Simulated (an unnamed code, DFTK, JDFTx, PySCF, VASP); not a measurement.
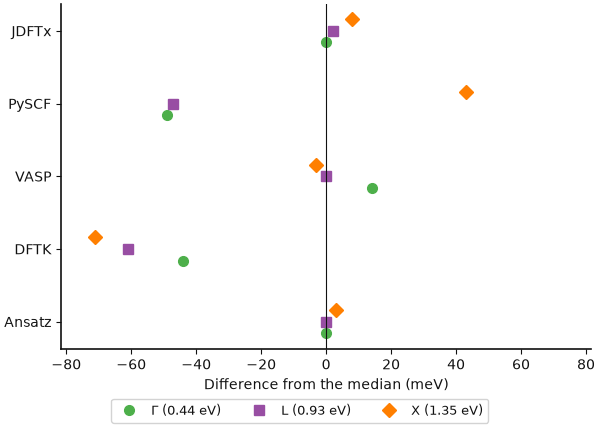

Lowest conduction level at each named k point, counted from the valence-band top at Γ, for zincblende GaAs, space group F-43m, 2 atoms in the primitive cell; cubic a = 5.654 Å. Five programs ran PBEsol (no spin polarisation, no spin-orbit coupling) on the same cell and 8×8×8 k mesh. The plot shows each result less the median of the plane-wave runs, which the legend gives.

**What spread should one expect between these programs?**

The plane-wave programs (unnamed code, VASP, JDFTx and DFTK) agree within 80 meV at these points; their potentials differ as well, also in the shells treated as valence. PySCF departs by up to −49 meV (at Γ).

| program | kind | valence electrons | Γ (eV) | L (eV) | X (eV) |
| --- | --- | --- | --- | --- | --- |
| unnamed code | plane waves | 28 | 0.441 | 0.928 | 1.355 |
| DFTK | plane waves | 18 | 0.397 | 0.867 | 1.281 |
| VASP | plane waves | 18 | 0.455 | 0.928 | 1.349 |
| PySCF | local basis | 18 | 0.392 | 0.881 | 1.395 |
| JDFTx | plane waves | 28 | 0.441 | 0.930 | 1.360 |

Settings. Unnamed-code PAW, 420 eV cutoff, Fermi-Dirac smearing of 0.05 eV (unnamed code). SG15 1.2 (PBE), 1225 eV cutoff, Fermi-Dirac smearing of 0.05 eV (DFTK 0.8.2). VASP PAW PBE potentials, release 64 (As, Ga_d), 520 eV cutoff, Fermi-Dirac smearing of 0.05 eV (VASP 6.6.1). DZVP-MOLOPT-SR/GTH-PBE (potentials made for PBE), 8×8×8 k mesh in the self-consistent step, Fermi-Dirac smearing of 0.05 eV (PySCF 2.14.0). PseudoDojo-SR-PBEsol-0.4.1-standard with smoothed tails, 1143 eV cutoff, Fermi-Dirac smearing of 0.05 eV (JDFTx 1.7.0 (patched build)).

Spin-orbit coupling is left out, which matters for As. LDA, GGA and most meta-GGA functionals understate gaps. The unnamed code and VASP: the PAW data sets were made with another functional. DFTK and PySCF: the potentials were made for another functional. PySCF: the basis of atomic orbitals isn't converged, which shifts gaps and empty levels.

How long it took:

- unnamed code: 13 s of wall time on 2 threads of an Intel Xeon at 2.5 GHz (Skylake/Cascade Lake), started by `dft run input.yaml --threads 2 --pin off --max-ram 5632MiB --backend cpu --events-out ev --progress --plain --runs-dir out`.
- VASP: on 1 core of an Intel Xeon 6975P-C (Granite Rapids), started by `mpirun -np 1 vasp_std > vasp.out`.
- JDFTx: on 1 thread of an Intel Xeon Platinum 8259CL (Skylake/Cascade Lake), started by `jdftx -c 1 -i GaAs.in -o GaAs.out`.
- DFTK: on 1 thread of an Intel Xeon at 2.5 GHz (Skylake/Cascade Lake), started by `julia --threads=1 run.jl`.
- PySCF: on 4 threads of an Intel Xeon at 2.5 GHz (Skylake/Cascade Lake), started by `OMP_NUM_THREADS=4 python -u run.py > log`.

Time is that of a single run on a shared host, so it is rough. A run may also have computed things that aren't shown. The unnamed code was a development build.
